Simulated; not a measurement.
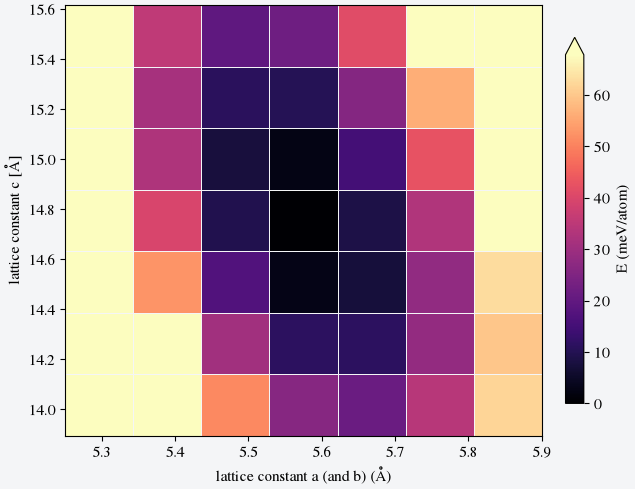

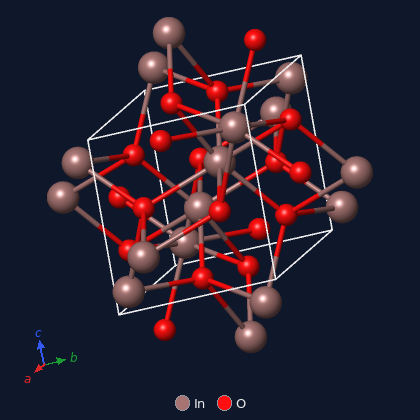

Energy landscape of In₂O₃ (R-3c, No. 167; 10 atoms in the cell). 
- The energy is mapped over the lattice constants a and c of the conventional cell.
- Coordinates scanned: (1) lattice constant a (and b); (2) lattice constant c.
- Nothing is relaxed (fractional coordinates fixed).
- Grid: 7 × 7 points.
- Energies are in meV/atom, from the lowest grid point.
- The band gap closes in part of the range.
- Theory: DFT PBE, scalar-relativistic, plane waves, PAW. Settings: cutoff 520 eV, k-mesh 6×6×6, gaussian smearing 0.05 eV, no spin polarisation.

Drawn: one coloured cell a grid point, one colour for all values above the top of the scale. The second picture is the structure at the lowest point

Q: Describe this landscape.

A: The lowest grid point is at lattice constant a (and b) = 5.575 Å, lattice constant c = 14.755 Å. No other kind of well shows on this grid. The highest grid point, lattice constant a (and b) = 5.296 Å, lattice constant c = 14.018 Å, lies 174 meV/atom above the lowest. Round the minimum the valley is somewhat tilted: raising lattice constant a (and b) shifts the best value of lattice constant c downwards (coupling k₁₂/√(k₁₁k₂₂) about 0.4).

The values on the grid:

| lattice constant c ↓, lattice constant a (and b) → | 5.296 | 5.389 | 5.482 | 5.575 | 5.668 | 5.761 | 5.854 |
| --- | --- | --- | --- | --- | --- | --- | --- |
| 15.493 | 73 | 35 | 19 | 22 | 41 | 74 | 119 |
| 15.247 | 74 | 31 | 11 | 10 | 26 | 56 | 99 |
| 15.001 | 81 | 33 | 8 | 3 | 15 | 42 | 83 |
| 14.755 | 94 | 40 | 9 | 0 | 9 | 33 | 71 |
| 14.509 | 113 | 53 | 17 | 3 | 7 | 28 | 63 |
| 14.263 | 140 | 72 | 31 | 11 | 11 | 28 | 60 |
| 14.018 | 174 | 99 | 51 | 26 | 21 | 34 | 62 |

The input of one point:

```yaml
crystal:
  lattice:
    - [2.7875465222, 1.609390735, 4.9184289519]
    - [-2.7875465222, 1.609390735, 4.9184289519]
    - [0.0, -3.2187814699, 4.9184289519]
  atoms:
    - { symbol: In, position: [0.357202137, 0.357202137, 0.357202137] }
    - { symbol: In, position: [0.142797863, 0.142797863, 0.142797863] }
    - { symbol: In, position: [0.642797863, 0.642797863, 0.642797863] }
    - { symbol: In, position: [0.857202137, 0.857202137, 0.857202137] }
    - { symbol: O, position: [0.5465056545, 0.9534943455, 0.25] }
    - { symbol: O, position: [0.25, 0.5465056545, 0.9534943455] }
    - { symbol: O, position: [0.9534943455, 0.25, 0.5465056545] }
    - { symbol: O, position: [0.4534943455, 0.0465056545, 0.75] }
    - { symbol: O, position: [0.75, 0.4534943455, 0.0465056545] }
    - { symbol: O, position: [0.0465056545, 0.75, 0.4534943455] }
basis:
  ecutwfc: 520.0
kpoints:
  mp_grid: { grid: [6, 6, 6] }
hamiltonian:
  xc: pbe
scf:
  occupations: { method: gaussian, width: 0.05 }
output:
  forces: true
  stress: true
  eigenvalues: true
  write_density: true
  write_potential: true
  elf: true
  volumetric_format: npy
```

Each point was launched as `dft run input.yaml --threads 2 --pin off --max-ram 4096MiB --backend cpu --events-out ev --progress --plain --runs-dir out`. Time for the 49 points that were run: 7.1 min on 2 threads of Intel(R) Xeon(R) Platinum 8375C CPU @ 2.90GHz (Ice Lake), on a shared host.
